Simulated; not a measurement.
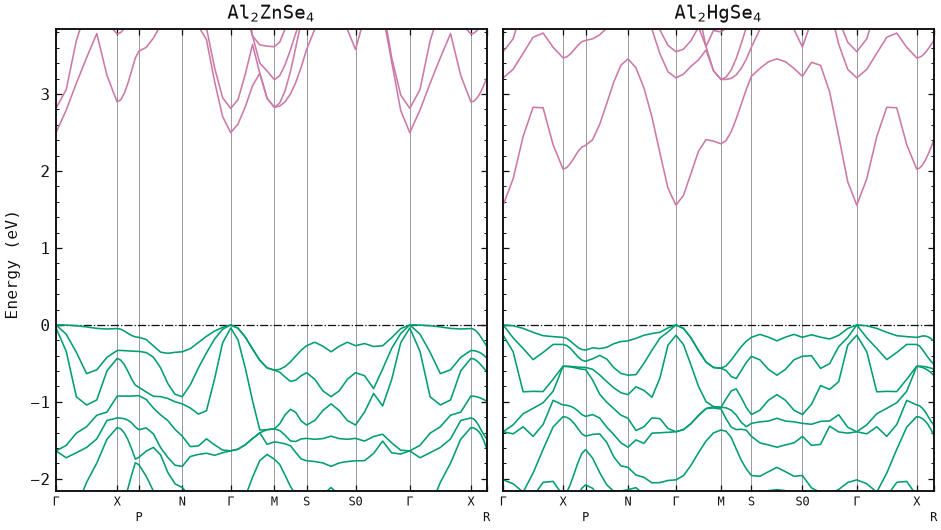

Band structures of two compounds with space group I-4 and 7 atoms in the cell that differ in one element, each in its own cell. Zero is the valence-band top, or the Fermi level for a metal. DFT with PBE, PAW plane waves, no spin polarisation.

What does putting Hg in place of Zn do to the gap?

Gaps along the path: Al2ZnSe4 2.50 eV (direct), at 23.2 Å³ per atom; Al2HgSe4 1.56 eV (direct), at 25.8 Å³ per atom. Going from Zn to the heavier Hg narrows the gap by 0.94 eV.

Al2ZnSe4: the atoms aren't at rest in this cell (largest force 0.5 eV/Å), so the relaxed material can differ. Spin-orbit coupling is left out, which matters for Hg.

Time and hardware: of two timed runs behind this (inputs of 7 atoms), the shorter needed 97 s of wall time and the longer 99 s, on one thread (processor not recorded). The program was a development build.
